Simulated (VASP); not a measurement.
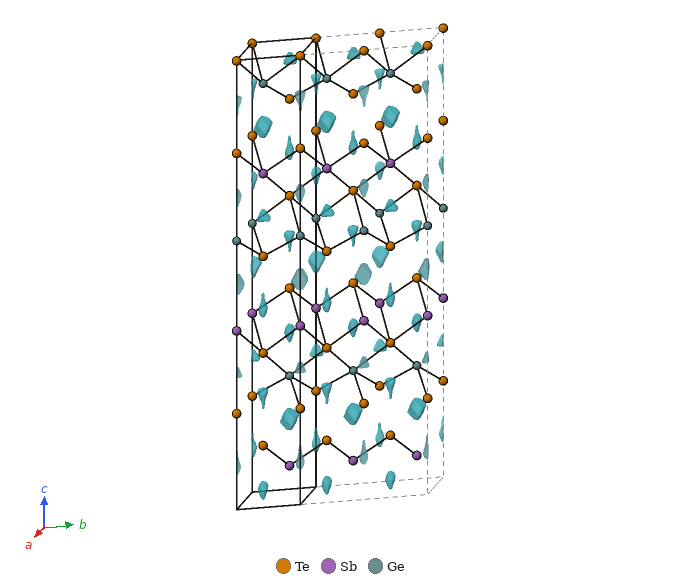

The teal surface encloses the points that the centre of a probe sphere of radius 0.95 Å can occupy in GeSbTe3 (R3m, No. 160), computed on a grid of about 0.12 Å (1×3×1 cells shown, view slightly off an axis; pale faces close the region where the box cuts it).

Hard-sphere model; covalent radii (Cordero): Te 1.38 Å, Sb 1.39 Å, Ge 1.20 Å.

Origin of the cell: a cell listed in the Materials Project, as set up for an electronic-structure calculation.

```cif
data_structure
_symmetry_space_group_name_H-M 'P 1'
_symmetry_Int_Tables_number 1
_cell_length_a 4.2070
_cell_length_b 4.2070
_cell_length_c 29.6144
_cell_angle_alpha 90.000
_cell_angle_beta 90.000
_cell_angle_gamma 120.000
_cell_volume 453.91
loop_
_atom_site_label
_atom_site_type_symbol
_atom_site_fract_x
_atom_site_fract_y
_atom_site_fract_z
_atom_site_occupancy
Te1 Te 0.00000 0.00000 0.21354 1
Te2 Te 0.66667 0.33333 0.12591 1
Te3 Te 0.66667 0.33333 0.33169 1
Sb1 Sb 0.33333 0.66667 0.06437 1
Ge1 Ge 0.33333 0.66667 0.26449 1
Te4 Te 0.66667 0.33333 0.54688 1
Te5 Te 0.33333 0.66667 0.45924 1
Te6 Te 0.33333 0.66667 0.66503 1
Sb2 Sb 0.00000 0.00000 0.39770 1
Ge2 Ge 0.00000 0.00000 0.59782 1
Te7 Te 0.33333 0.66667 0.88021 1
Te8 Te 0.00000 0.00000 0.79258 1
Te9 Te 0.00000 0.00000 0.99836 1
Sb3 Sb 0.66667 0.33333 0.73103 1
Ge3 Ge 0.66667 0.33333 0.93116 1
```

> Describe the connectivity of the accessible space.

They are isolated pockets that do not connect across cells.

> What share of the cell can the probe's centre reach?

About 1.2 % of the volume (5.5 Å³ of 453.9 Å³).

> Give the largest included and the largest free sphere.

The largest sphere that fits anywhere has a diameter of 2.75 Å; the largest that can travel through the crystal, about 1.6 Å.

> How does the connectivity change as the probe shrinks?

Below a radius of about 0.82 Å the space forms a two-dimensional network in layers parallel to (001). Below a radius of about 0.72 Å the space forms a three-dimensional network. These are grid estimates, good to about 0.05 Å.

Cost: the PBE single point behind this (5 atoms in its input) needed 16 min of wall time on one MPI rank of Intel Xeon Platinum 8375C (Ice Lake). Launch command: `mpirun -np 1 vasp_std > vasp.out`. The host was shared with other jobs, which can slow a run.
